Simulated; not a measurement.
HgPd: several calculations on one system

**1. Relaxation**

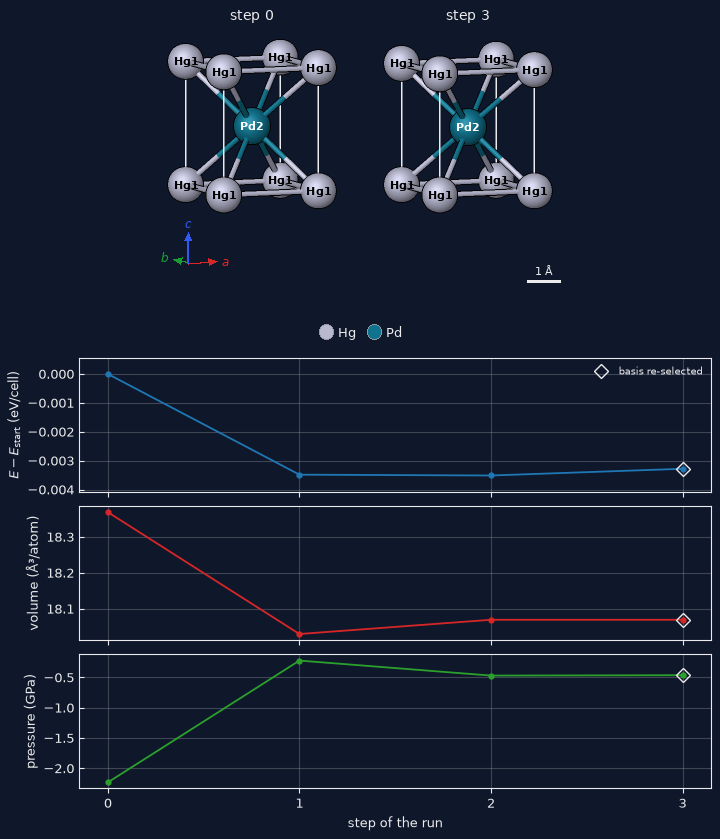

First and last geometry of a relaxation of solid HgPd (set up in P4/mmm), with the history of the run. The picture is a ball-and-stick view of the cell of the calculation, seen slightly off an axis.

Case: biaxial strain in the a-b plane of +1.5 %; c and atoms relaxed.

Computed with an electronic-structure code, DFT PBE, scalar-relativistic, plane waves, PAW. (plane-wave cutoff 420 eV; k-point mesh 14 × 14 × 12; occupations gaussian; smearing width 0.1 eV; no spin polarisation; cell relaxed at fixed a, b, gamma; force threshold 0.008 eV/Å; at most 40 steps)

Did the run converge, and what did it change?

It converged. The atoms keep their places relative to the cell (all moves are under 0.005 Å). The volume changes by −1.6 %, with a = b unchanged at 3.116 Å, c 3.783 → 3.721 Å (−1.6 %). Near-neighbour distances that change, for instance: Hg1–Pd2 2.904 → 2.884 Å. The space group stays P4/mmm (No. 123). The energy falls by 3.3 meV per cell of the calculation in 2 accepted moves (3 points after the start). All forces vanish by symmetry, so only the cell relaxes. Pressure: −2.23 GPa at the start and −0.46 GPa at the end. The SCF was repeated once at an unchanged geometry on a basis and grid sized afresh for the cell, which shifted the energy by 0.2 meV per cell of the calculation at most.

**2. Relaxation**

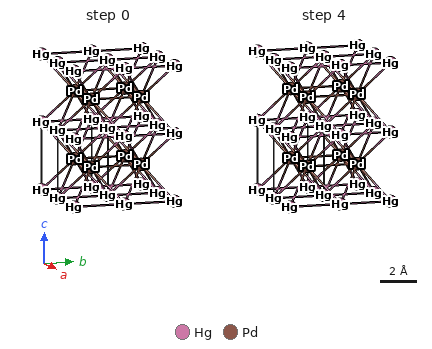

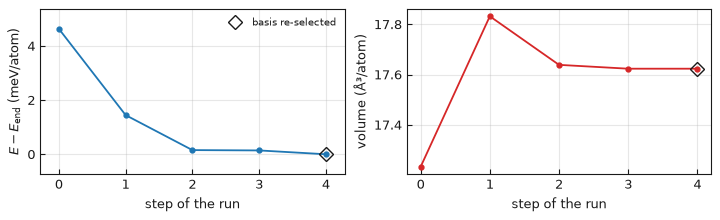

First and last geometry of a relaxation of solid HgPd (set up in P4/mmm), with the history of the run. The picture is a ball-and-stick view of the cell of the calculation, repeated 2 × 2 × 2 with one cell outlined, seen slightly off an axis.

Case: biaxial strain in the a-b plane of -3.0 %; c and atoms relaxed.

Computed with DFT PBE, scalar-relativistic, plane waves, PAW. Set-up: plane-wave cutoff 420 eV; k-point mesh 14 × 14 × 12; occupations gaussian; smearing width 0.1 eV; no spin polarisation; cell relaxed at fixed a, b, gamma; force threshold 0.008 eV/Å; at most 40 steps.

> Did the run converge, and what did it change?

It converged. Over 3 accepted moves (4 points after the start) the energy falls by 4.6 meV per atom. All forces vanish by symmetry, so only the cell relaxes. The pressure goes from 5.70 to 2.65 GPa. The SCF was repeated once at an unchanged geometry on a basis and grid sized afresh for the cell, which shifted the energy by 0.1 meV per atom at most. No atom moves by more than 0.005 Å relative to the cell. Cell: a = b unchanged at 2.978 Å, c 3.886 → 3.974 Å (+2.3 %). Volume +2.3 %. Near-neighbour distances that change, for instance: Hg–Pd 2.865 → 2.895 Å. The space group stays P4/mmm (No. 123).

**3. Series**

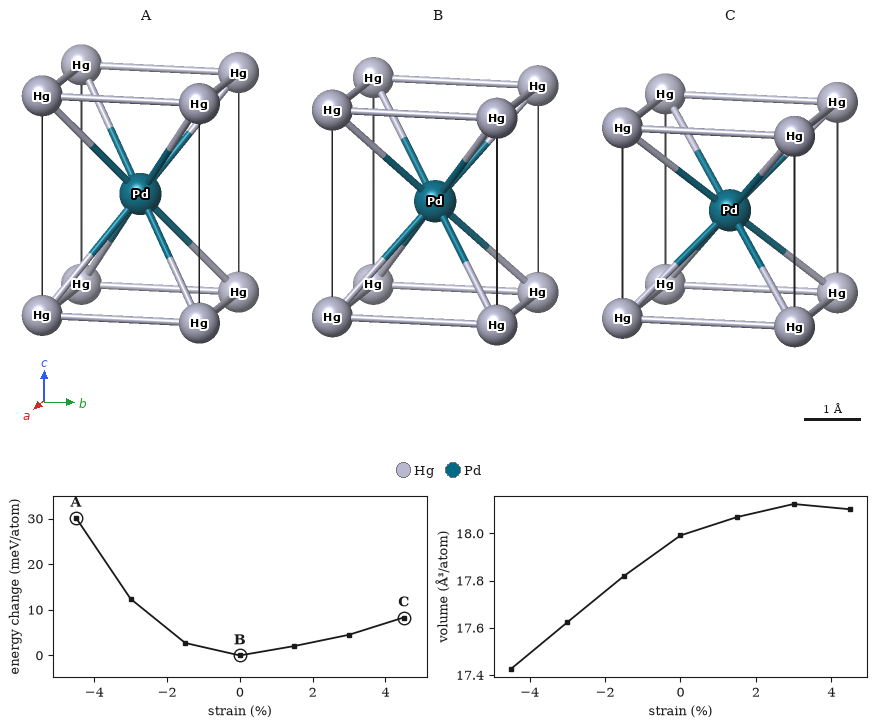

Members of a series of calculations on crystalline HgPd (set up in P4/mmm), marked on the first curve. A ball-and-stick model of the cell of the calculation, seen slightly off an axis.

Method: DFT PBE, scalar-relativistic, plane waves, PAW. Set-up: plane-wave cutoff 420 eV; k-point mesh 14 × 14 × 12; occupations gaussian; smearing width 0.1 eV; no spin polarisation.

Q: Describe the series.

A: Biaxial strain in the a–b plane, c and atoms relaxed. A (strain −4.5 %): energy change 30.2 meV/atom, volume 17.42 Å³ per atom. B (strain 0.0 %): energy change 0.0 meV/atom, volume 17.99 Å³ per atom. C (strain 4.5 %): energy change 8.3 meV/atom, volume 18.10 Å³ per atom. The rest compares A with C. Cell: a = b 2.932 → 3.209 Å (+9.4 %), c 4.053 → 3.517 Å (−13.2 %). Volume +3.9 %. Some distances before and after: Hg–Hg 2.932 → 3.209 Å, Pd–Pd 2.932 → 3.209 Å, Hg–Pd 2.899 → 2.870 Å.

Wall times with 2 atoms in the input, where recorded: PBE single point, 10 s; PBE cell relaxation (6 runs), 21 to 36 s each. They ran on one thread (processor not recorded). The times give a sense of scale, and aren't a controlled comparison. The program was a development build.
